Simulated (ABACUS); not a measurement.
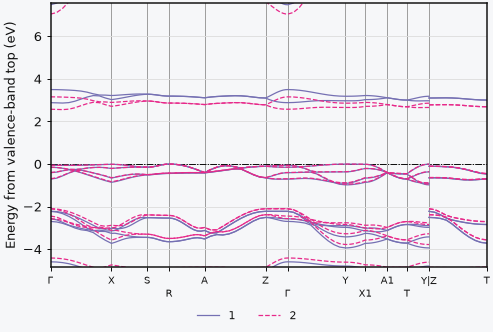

Band structures of Cl, space group Cmce (No. 64), 4 atoms in the primitive cell (a = 3.87 Å, b = 3.87 Å, c = 8.21 Å, α = 90.00°, β = 90.00°, γ = 71.16°), by two methods on the same cell. Each is counted from its own valence-band top.

### Which curve is which? The methods: SCAN, BLYP.

1 is SCAN; 2 is BLYP. SCAN gives a gap of 2.87 eV along the path and BLYP gives a gap of 2.56 eV along the path.

Settings. SCAN: SG15 ONCV 1.2 PBE, no spin polarisation, no spin-orbit coupling, 816 eV cutoff, Fermi-Dirac smearing of 0.05 eV (ABACUS 3.10.1). BLYP: SG15 ONCV 1.2 PBE, no spin polarisation, no spin-orbit coupling, 816 eV cutoff, Fermi-Dirac smearing of 0.05 eV (ABACUS 3.10.1).

In reduced coordinates of the cell that was run, X is (0.378, −0.378, 0), S is (0, −0.5, 0), R is (0, −0.5, −0.5), A is (0.378, −0.378, −0.5), Z is (0, 0, −0.5), Y is (−0.5, −0.5, 0), X1 is (−0.378, −0.622, 0), A1 is (−0.378, −0.622, −0.5) and T is (−0.5, −0.5, −0.5). Bands are joined in order of energy. The density is read from an earlier self-consistent run, whose mesh may be coarse. The potentials were made for another functional. LDA, GGA and most meta-GGA functionals understate gaps.

Run times: of two timed runs behind this (inputs of 4 atoms), the shorter took 29 s of wall time and the longer 96 s, on 4 MPI ranks of AMD EPYC 9R45 (Zen 5). Launch command: `OMP_NUM_THREADS=1 mpirun -np 4 abacus > log`. The hosts were shared with other jobs, which can slow a run.
